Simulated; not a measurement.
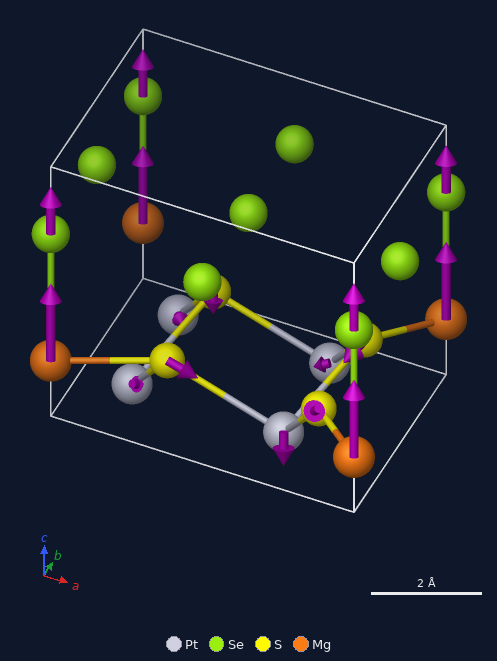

A relaxation of crystalline MgPt₄Se₄S₄ (set up in P3m1) (coarse preliminary run). The starting structure is drawn; purple arrows show the displacements (the part carried along by the change of the cell is left out), magnified 3 times.

A ball-and-stick model of the cell of the calculation, seen slightly off an axis.

Case: 1 Mg put on empty site 1 of 4 host cells, relaxed.

All numbers below come from DFT PBE+D3(BJ), scalar-relativistic, plane waves, PAW. Settings: plane-wave cutoff 420 eV; k-point mesh 3 × 3 × 4; occupations gaussian; smearing width 0.1 eV; no spin polarisation; cell and atoms relaxed; force threshold 0.0325 eV/Å; at most 70 steps.

Question: Atoms of which element are displaced furthest, and by how much?

Answer: Magnesium: up to 0.50 Å, against 0.31 Å for selenium.

Question: What happened in the run?

Answer: The atom that moves furthest relative to the cell is the Mg atom (0.50 Å along +c). By element the largest moves are Mg 0.50 Å, Se 0.31 Å, Pt 0.22 Å, S 0.22 Å. The volume changes by +3.8 %, with a = b 7.588 → 7.475 Å (−1.5 %), c 4.865 → 5.201 Å (+6.9 %). Near-neighbour distances that change, for instance: Mg–Pt 2.423 → 2.796 Å, Mg–Se 2.389 → 2.752 Å, Mg–S 2.198 → 2.388 Å, Pt–S 2.506 → 2.372 Å. Bond angles that change, for instance: Se–Mg–S 94.7° → 80.1°, Se–Mg–S 85.3° → 99.9°, S–Pt–S 98.4° → 89.1°. The space group stays P3m1 (No. 156). The energy falls by 145 meV per atom in 6 accepted moves (7 points after the start). Largest force component: 2.7 eV/Å at the start, 0.027 eV/Å at the end. Pressure: 2.47 GPa at the start and 0.02 GPa at the end. The SCF was repeated once at an unchanged geometry on a basis and grid sized afresh for the cell, which shifted the energy by 0.2 meV per atom at most. The run took 75 s on 2 threads of AMD EPYC 9R14 (Zen 4), on a shared host, peak memory 0.81 GiB.
